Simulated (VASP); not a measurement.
Input of the run:

POSCAR:
```
ZrC
1.0
    0.0000000000      2.3502100000      2.3502100000
    2.3502100000      0.0000000000      2.3502100000
    2.3502100000      2.3502100000      0.0000000000
Zr C
1 1
Direct
    0.5000000000      0.5000000000      0.5000000000
    0.0000000000      0.0000000000      0.0000000000
```

INCAR.step1:
```
SYSTEM = ZrC
  PREC = Accurate
  ENCUT = 520
  EDIFF = 1E-7
  ISMEAR = -1
  SIGMA = 0.05
  LREAL = .False.
  LASPH = .True.
  NELM = 100
  ALGO = Fast
  ISIF = 2
  LWAVE = .False.
  LCHARG = .True.
  LMAXMIX = 4
  GGA = PE
  NBANDS = 15
```

KPOINTS.step1:
```
Automatic mesh
0
Gamma
  15 15 15
  0 0 0
```

INCAR.step2:
```
SYSTEM = ZrC
  PREC = Accurate
  ENCUT = 520
  EDIFF = 1E-7
  ISMEAR = -5
  SIGMA = 0.05
  LREAL = .False.
  LASPH = .True.
  NELM = 100
  ALGO = Fast
  ISIF = 2
  LWAVE = .False.
  LCHARG = .False.
  LMAXMIX = 4
  GGA = PE
  LORBIT = 10
  NEDOS = 2001
  ICHARG = 11
```

KPOINTS.step2:
```
Automatic mesh
0
Gamma
  23 23 23
  0 0 0
```

System: rocksalt ZrC, space group Fm-3m, 2 atoms in the primitive cell.

Method: PBE, VASP PAW PBE potentials, release 64 (Zr_sv, C), no spin polarisation, no spin-orbit coupling, 15×15×15 k mesh in the self-consistent step, 520 eV cutoff, Fermi-Dirac smearing of 0.05 eV (VASP 6.6.1).

What does the calculation give for the electronic structure?

It is a metal. The density of states at the Fermi level is about 0.28 per eV and cell (mean within 0.25 eV), or 0.14 per atom. By projected weight, the states within 0.3 eV of the Fermi level are C (55 %) and Zr (45 %). The tallest peak in the window is at −2.4 eV; by projected weight it is Zr (55 %) and C (45 %).

The density of states was taken on a 23×23×23 mesh with the tetrahedron method.

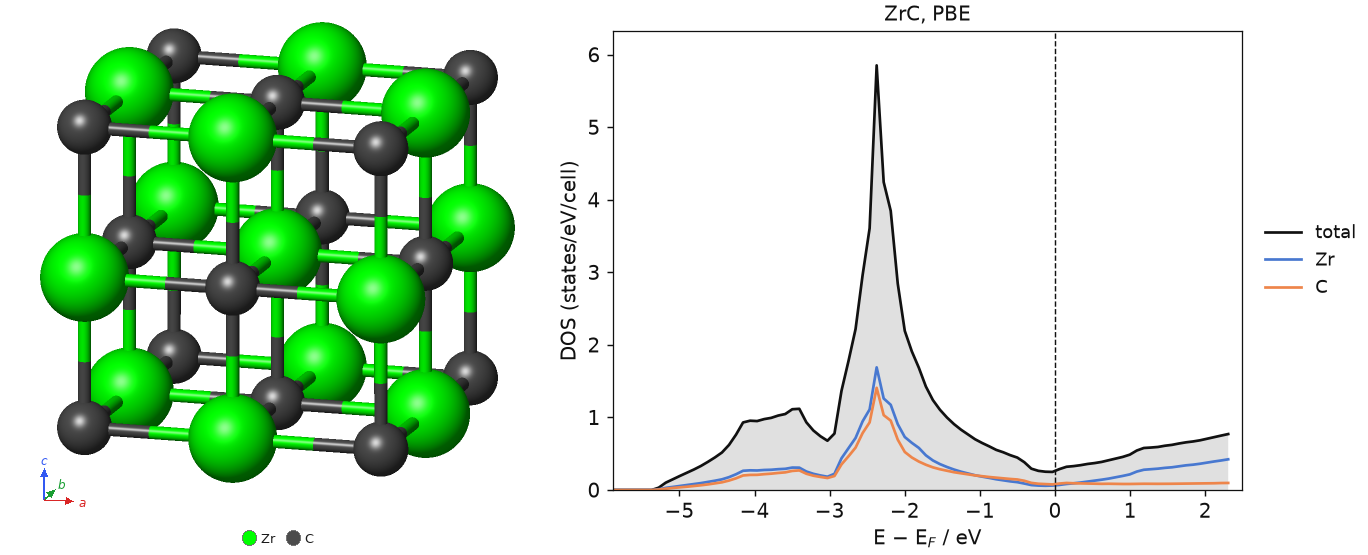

Density of states, beside the structure. Energies are counted from the Fermi level. The partial curves are projected inside the PAW spheres; the rest of the total lies in parts that aren't drawn and between the spheres.

Timing: the VASP run behind this (2 atoms in its input) took 88 s of wall time on one MPI rank of Intel Xeon 6975P-C (Granite Rapids). The command was `mpirun -np 1 vasp_std > vasp.out`. The host was shared, so the time is rough.
